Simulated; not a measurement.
## Electronic structure of Te₂W in real space

```xyz
6
Lattice="3.7007 0.0000 0.0000 -1.8504 3.2049 0.0000 0.0000 0.0000 14.8546" Properties=species:S:1:pos:R:3 pbc="T T T"
Te    0.0000    2.1366    5.4602
Te    1.8504    1.0683    9.3943
Te    1.8504    1.0683   12.8875
Te    0.0000    2.1366    1.9670
W     0.0000    2.1366   11.1409
W     1.8504    1.0683    3.7136
```

Space group P6₃/mmc; a structure from a database of computed crystals, not necessarily the ambient phase; started from the database structure prototype, which need not be the ambient phase; changed on purpose from its base cell (hydrostatic strain +4.6%); computed pressure about −4 GPa in this cell.

These are results of an electronic-structure code, DFT, r2SCAN, plane waves, PAW, not measurements.

The density is the valence pseudo-density of a PAW calculation; it isn't the true density close to the nuclei.

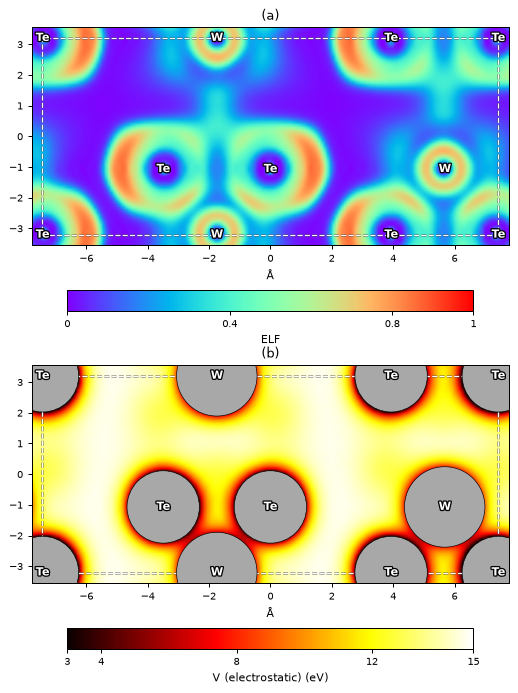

Figure 1. (a) ELF; (b) electrostatic potential energy of an electron on the (110) plane of the conventional cell. Grey discs cover the atomic cores in the potential map.

### What do the fields say about this system?

Atoms in the plane: Te and W. Te–W (2.76 Å): the ELF peaks at about 0.70 between the atoms. The features right at W lie inside the PAW spheres, where the map follows smoothed inner orbitals and isn't to be read closely. Outside the cores the potential energy rises away from the atoms and is highest about 2.3 Å from the nearest atoms; its zero is arbitrary.

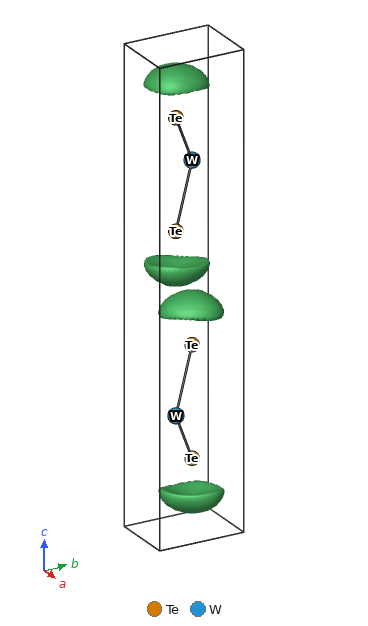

Figure 2. Isosurface of the ELF at 0.75 (green), seen slightly off an axis. Core shells and regions of very low density are left out. Sticks mark near contacts.

### What do the ELF domains correspond to?

The surface consists of four lobes on Te, pointing away from the bonds (lone pairs), counted in one cell of 6 atoms. Any copies at cell faces, edges or corners count once.

### Does the calculation give a band gap?

It is gapped, with a Kohn–Sham gap of 0.53 eV on the k-point mesh (the band edges may lie off the mesh, which would make the gap smaller).

The r2SCAN single point behind this (6 atoms in its input) needed 16 s of wall time on 4 threads of Intel Xeon Platinum 8259CL (Skylake/Cascade Lake), with a peak memory of 1.1 GiB. Command: `dft run input.yaml --threads 4 --pin off --max-ram 4608MiB --backend cpu --events-out ev --progress --plain --runs-dir out`. The host was shared with other jobs. The program was a development build.
